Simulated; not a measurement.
## TaN: single-point calculation (part 3 of 3)

Continued. System: TaN (P6₃mc, 4 atoms in the cell). Method: DFT LDA+U+J, spin-orbit coupling, plane waves, PAW, U = 7 eV, J = 0.9 eV on Ta atom 1 d; U = 7 eV, J = 0.9 eV on Ta atom 2 d; cutoff 420 eV, 7×7×4 k-mesh, Gaussian smearing of 0.05 eV. The structure derives from an entry of the Crystallography Open Database. It belongs to a series of runs on one base structure; here: random orbitals: random, high filling.

Geometry of the input (Å; fractional positions):
```
3.0500  0.0000  0.0000
-1.5250  2.6414  0.0000
0.0000  0.0000  4.9400
Ta 0.3333  0.6667  0.0000
Ta 0.6667  0.3333  0.5000
N  0.3333  0.6667  0.3850
N  0.6667  0.3333  0.8850
```

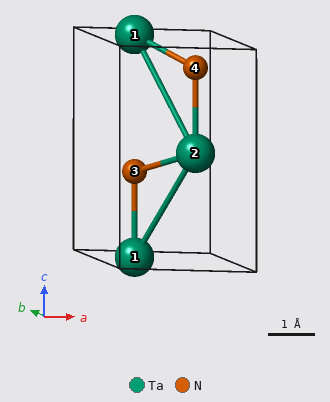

Fig. 1: The input geometry (ball-and-stick view of the cell of the calculation, seen slightly off an axis; atoms are numbered from 1 in the order of the input).

The program's output, continued
```
--- DFT+U+J on-site energies (Liechtenstein; fll double counting; per corrected site; eV) ---
  site 0 (l=d): U=7.0000  J=0.9000  Tr N=3.9915  E_int=47.158515  E_dc=40.001086  E_U=7.157429
  site 1 (l=d): U=7.0000  J=0.9000  Tr N=3.9915  E_int=47.158626  E_dc=40.001195  E_U=7.157431
--- Hubbard shell moments (per corrected site; Tr N, ν in electrons; μ in μ_B) ---
  shell 0: Tr N=3.9915  μ_S=(+0.0511, +0.0885, +0.0001)  μ_L=(+0.0004, +0.0007, -0.0000)  μ=(+0.0515, +0.0892, +0.0000)  ν=0.0912 along (+0.029, -0.012, +1.000)
  shell 1: Tr N=3.9915  μ_S=(+0.0511, +0.0885, +0.0001)  μ_L=(+0.0004, +0.0007, -0.0000)  μ=(+0.0515, +0.0892, +0.0000)  ν=0.0912 along (-0.025, +0.019, +1.000)
--- Specified on-site occupations, and those of the state reported ---
  electrons in the specified blocks: 4.2000 specified, 7.9830 found
  site 0 (l=d): largest change of an orbital's occupation 0.5951; electrons 2.1000 specified, 3.9915 found; spectral distance 1.2530
  site 1 (l=d): largest change of an orbital's occupation 0.5672; electrons 2.1000 specified, 3.9915 found; spectral distance 1.2530
--- Forces (eV/Å), atoms counted from 1 ---
  atom   1  Ta    -0.00081701     0.00048343     2.23252769
  atom   2  Ta     0.00081496    -0.00048737     2.23254573
  atom   3  N     -0.00867586     0.00500366    -2.23254266
  atom   4  N      0.00867796    -0.00499976    -2.23253225
  max |Σ_I F_I| component: 1.49e-6 eV/Å
--- Stress (GPa, compression-positive) ---
      129.880114      -0.038438      -0.000036
       -0.038442     129.835875      -0.000052
       -0.000033      -0.000046     112.228032
  P = ⅓ Tr σ = 123.9813 GPa (1239.813 kbar)
--- Band table (eV; the first three rows and the last of 196) ---
  k-point 0: bands = ["-45.9655", "-45.9320", "-45.8573", "-45.8225", "-19.1951", "-19.1734", "-18.8482", "-18.8286", "-11.2822", "-11.2467", "-10.3440", "-10.3434", "-10.1135", "-10.1109", "-10.0843", "-10.0505", "3.4419", "3.4575", "5.1877", "5.2123", "13.6796", "13.6834", "13.8117", "13.8246", "14.1006", "14.1434", "14.5464", "14.5635", "14.7275", "14.7283", "15.1901", "15.2106", "22.1649", "22.1702", "22.1998", "22.2945", "22.5828", "22.6595", "24.4497", "24.5339", "25.4070", "25.5844", "26.0246", "26.0355"]
  k-point 1: bands = ["-45.9510", "-45.9175", "-45.8735", "-45.8389", "-19.1435", "-19.1221", "-18.8982", "-18.8782", "-11.1300", "-11.0942", "-10.3099", "-10.3093", "-10.2915", "-10.2551", "-10.1418", "-10.1416", "3.8246", "3.8398", "5.0792", "5.1011", "13.6756", "13.7159", "13.7895", "13.7927", "13.9549", "13.9732", "14.0766", "14.1074", "14.5221", "14.5233", "14.7572", "14.7735", "22.7152", "22.8495", "22.9628", "22.9923", "23.1494", "23.2174", "24.8433", "24.9512", "25.4224", "25.5594", "25.9202", "25.9227"]
  k-point 2: bands = ["-45.9130", "-45.9130", "-45.8790", "-45.8790", "-19.0200", "-19.0200", "-18.9993", "-18.9993", "-10.7343", "-10.7343", "-10.6981", "-10.6981", "-10.2266", "-10.2266", "-10.2260", "-10.2260", "4.5940", "4.5940", "4.6107", "4.6107", "13.4293", "13.4293", "13.4723", "13.4723", "14.1097", "14.1097", "14.1120", "14.1120", "14.2655", "14.2655", "14.2808", "14.2808", "24.0510", "24.0510", "24.2060", "24.2060", "24.3911", "24.3911", "24.4256", "24.4256", "24.6017", "24.6017", "24.6468", "24.6468"]
  k-point 195: bands = ["-45.9071", "-45.8728", "-45.8547", "-45.8204", "-19.2364", "-19.1629", "-19.0383", "-19.0196", "-11.3051", "-11.0473", "-10.7665", "-10.7465", "-10.6371", "-10.5862", "-10.3065", "-10.2636", "4.8513", "4.8737", "5.5551", "6.0376", "13.0528", "13.0993", "13.6443", "13.7224", "14.4175", "14.5251", "14.6521", "14.6857", "15.1620", "15.4619", "15.8160", "15.8493", "21.1068", "21.3627", "21.7440", "22.1673", "24.0674", "24.2919", "24.4376", "24.5436", "25.3128", "25.4652", "25.8981", "26.2650"]
Occupation matrices written to [file]
--- Löwdin populations: 4 sites ---
  site symbol       q [e]
     0     Ta     12.3326
     1     Ta     12.3326
     2      N      5.5518
     3      N      5.5518
  spilling = 0.006420 (of n_electrons = 36.000000)
--- Occupation matrices: 2 shells (run DFT+U table (all-electron-ortho-atomic); ε = 7.99e-4) ---
  Ta0 d_5D: site group C3v (3m)
  Ta0 d_5D spinor Tr n = 3.9915  λ = 0.291 0.300 0.330 0.343 0.424 0.434 0.457 0.465 0.473 0.473  [xz 0.49 (E 0.95) E1/2(0.58) | yz 0.51 (E 0.95) E3/2(0.72) | yz 0.50 (E 0.91) E3/2(0.58) | xz 0.40 (E 0.89) E1/2(0.72) | z2 0.79 (T2 0.98) E1/2(0.99) | z2 0.76 (T2 0.99) E1/2(0.99) | yz 0.24 (T2 0.96) E1/2(0.98) | xz 0.26 (T2 0.94) E1/2(0.85) | 2× x2-y2 0.40 (T2 0.92) E3/2(0.91)]
  specified occupation → Ta0 d_5D spinor: matrix, ‖Δ‖_F = 1.3551, Tr Δ = -1.8915, displaced = 2.0864, d_λ = 1.2530; orbital distance = 1.7917
  Ta1 d_5D: site group C3v (3m)
  Ta1 d_5D spinor Tr n = 3.9915  λ = 0.291 0.300 0.330 0.343 0.424 0.434 0.457 0.465 0.473 0.473  [xz 0.49 (E 0.95) E1/2(0.58) | yz 0.51 (E 0.95) E3/2(0.72) | yz 0.50 (E 0.91) E3/2(0.58) | xz 0.40 (E 0.89) E1/2(0.72) | z2 0.79 (T2 0.98) E1/2(0.99) | z2 0.76 (T2 0.99) E1/2(0.99) | yz 0.24 (T2 0.96) E1/2(0.98) | xz 0.26 (T2 0.94) E1/2(0.85) | 2× x2-y2 0.40 (T2 0.92) E3/2(0.91)]
  specified occupation → Ta1 d_5D spinor: matrix, ‖Δ‖_F = 1.3159, Tr Δ = -1.8915, displaced = 2.0302, d_λ = 1.2530; orbital distance = 1.7536
  Tr n, λ and their labels are of the run-group-symmetrised matrices; stabiliser: 4 of 24 elements of G0×{1,Θ} (closed), max defect 9.4e-5 at τ = 1.7e-4
```

Summary

```json
{"quantity": "outcome", "value": "converged"}
{"quantity": "space group (tolerance 0.01 Å)", "value": "P6₃mc (186)"}
{"quantity": "electrons treated", "value": "36"}
{"quantity": "free energy", "value": "−20141.1588 eV"}
{"quantity": "Fermi energy", "value": "22.847 eV"}
{"quantity": "gap on the k-point mesh", "value": "none (metallic)"}
{"quantity": "net moment of the cell", "value": "0.19 μB"}
{"quantity": "integrated absolute moment", "value": "0.23 μB"}
{"quantity": "pressure", "value": "123.98 GPa"}
{"quantity": "largest force (length of the vector)", "value": "2.233 eV/Å"}
{"quantity": "hardware", "value": "4 threads of Intel Xeon (Sapphire Rapids), 16 GiB of memory available, shared host"}
{"quantity": "wall time", "value": "2.3 min (CPU time 9 min)"}
{"quantity": "peak memory", "value": "1.4 GiB"}
```

Remarks

Warnings of the run: the typed occupations were not kept; the SCF threshold is looser than advised for the printed stress; the occupation matrices lower the symmetry. The cell is under a pressure of 124 GPa at this level, so it is not at its volume of zero pressure.
